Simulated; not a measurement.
Here is a crystal structure:

```cif
data_structure
_symmetry_space_group_name_H-M 'P 1'
_symmetry_Int_Tables_number 1
_cell_length_a 2.9621
_cell_length_b 2.9071
_cell_length_c 4.6316
_cell_angle_alpha 87.848
_cell_angle_beta 87.784
_cell_angle_gamma 118.329
_cell_volume 35.01
loop_
_atom_site_label
_atom_site_type_symbol
_atom_site_fract_x
_atom_site_fract_y
_atom_site_fract_z
_atom_site_occupancy
Ti1 Ti 0.34221 0.67912 0.25347 1
Ti2 Ti 0.66309 0.34221 0.74653 1
```

### Before looking at a picture, describe the arrangement of atoms.

The element is titanium. Strictly the space group is P-1 (No. 2, within 0.01 Å). It is a distorted form of a primitive hexagonal structure, space group P6_3/mmc (No. 194) within 0.45 Å: hexagonal close-packed (Mg type). The cell holds two atoms. The neighbours of Ti are twelve Ti in a distorted anticuboctahedral arrangement at 2.80 to 3.03 Å. The bonds build a three-dimensional framework.

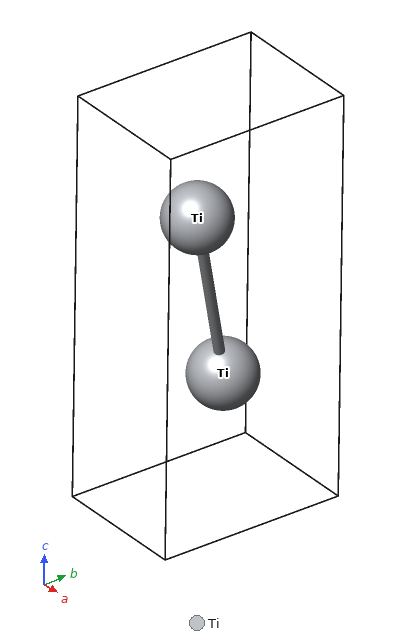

This ball-and-stick model is shown slightly off an axis. Thin lines show the unit cell, with boundary atoms drawn in all their periodic places. Colours: titanium light grey.

The structure was taken from a structure as deposited in the Crystallography Open Database. The cell was then strained or its atoms displaced on purpose. It was the input of a calculation with the program.

Time and hardware: the PBE single point behind this (2 atoms in its input) took 29 s of wall time on one thread of Intel Xeon at 2.5 GHz (Skylake/Cascade Lake), with a peak memory of 0.56 GiB. The command was `dft run input.yaml --threads 1 --pin off --max-ram 2560MiB --backend cpu --events-out ev --progress --plain --runs-dir out`. The host was shared, so the time is rough. The program was a development build.
